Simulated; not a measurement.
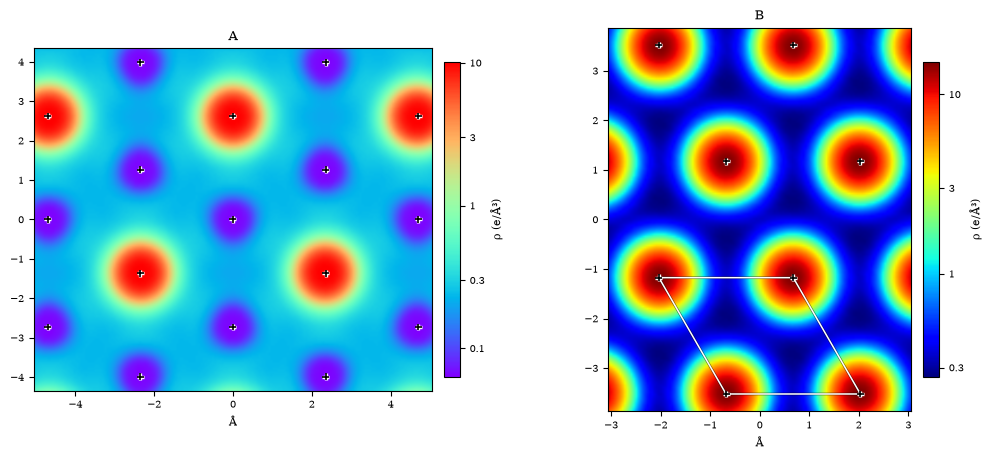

The valence electron density of 2 systems, each on a plane through atoms (crosses mark nuclei in the plane).

Method: DFT PBE, scalar-relativistic, plane waves, PAW.

System 1: Rh, the (001) plane of the conventional cell. Space group P6₃/mmc; a cell that goes back to a database of computed crystals (as listed there, or changed since), not necessarily the ambient phase; computed without spin polarisation.

System 2: Al$_{2}$Ru, the (001) plane of the conventional cell. Space group Fddd; a cell that goes back to a database of computed crystals (as listed there, or changed since), not necessarily the ambient phase; computed pressure about 4 GPa in this cell; computed without spin polarisation.

```yaml
crystal:
  lattice:
    - [4.70495, 0.00000, 0.00000]
    - [0.00000, 7.97967, 0.00000]
    - [0.00000, 0.00000, 8.78305]
  atoms:
    - { symbol: Al, position: [0.25000, 0.07906, 0.25000] }
    - { symbol: Al, position: [0.75000, 0.57906, 0.25000] }
    - { symbol: Al, position: [0.75000, 0.07906, 0.75000] }
    - { symbol: Al, position: [0.25000, 0.57906, 0.75000] }
    - { symbol: Al, position: [0.25000, 0.42094, 0.25000] }
    - { symbol: Al, position: [0.75000, 0.92094, 0.25000] }
    - { symbol: Al, position: [0.75000, 0.42094, 0.75000] }
    - { symbol: Al, position: [0.25000, 0.92094, 0.75000] }
    - { symbol: Al, position: [0.00000, 0.17094, 0.00000] }
    - { symbol: Al, position: [0.50000, 0.67094, 0.00000] }
    - { symbol: Al, position: [0.50000, 0.17094, 0.50000] }
    - { symbol: Al, position: [0.00000, 0.67094, 0.50000] }
    - { symbol: Al, position: [0.50000, 0.32906, 0.00000] }
    - { symbol: Al, position: [0.00000, 0.82906, 0.00000] }
    - { symbol: Al, position: [0.00000, 0.32906, 0.50000] }
    - { symbol: Al, position: [0.50000, 0.82906, 0.50000] }
    - { symbol: Ru, position: [0.75000, 0.25000, 0.25000] }
    - { symbol: Ru, position: [0.25000, 0.75000, 0.25000] }
    - { symbol: Ru, position: [0.25000, 0.25000, 0.75000] }
    - { symbol: Ru, position: [0.75000, 0.75000, 0.75000] }
    - { symbol: Ru, position: [0.50000, 0.00000, 0.00000] }
    - { symbol: Ru, position: [0.00000, 0.50000, 0.00000] }
    - { symbol: Ru, position: [0.00000, 0.00000, 0.50000] }
    - { symbol: Ru, position: [0.50000, 0.50000, 0.50000] }
```

Q: Match each panel to its system.

A: Panel A is system 2, Al$_{2}$Ru: the plane holds Al and Ru. Al–Ru (2.63 Å): ρ is about 0.35 e/Å³ halfway. Panel B is system 1, Rh: the plane holds Rh. Rh–Rh (2.71 Å): ρ is about 0.35 e/Å³ halfway.

Wall-clock times: PBE single point (6 atoms), 27 s on one thread of Intel Xeon Platinum 8259CL (Skylake/Cascade Lake); PBE cell relaxation (4 atoms), 85 s on one thread of Arm Neoverse V2. Launch command: `dft run input.yaml --threads 1 --pin off --max-ram 2560MiB --backend cpu --events-out ev --progress --plain --runs-dir out`. This isn't a like-for-like benchmark. The hosts were shared with other jobs. The program was a development build.
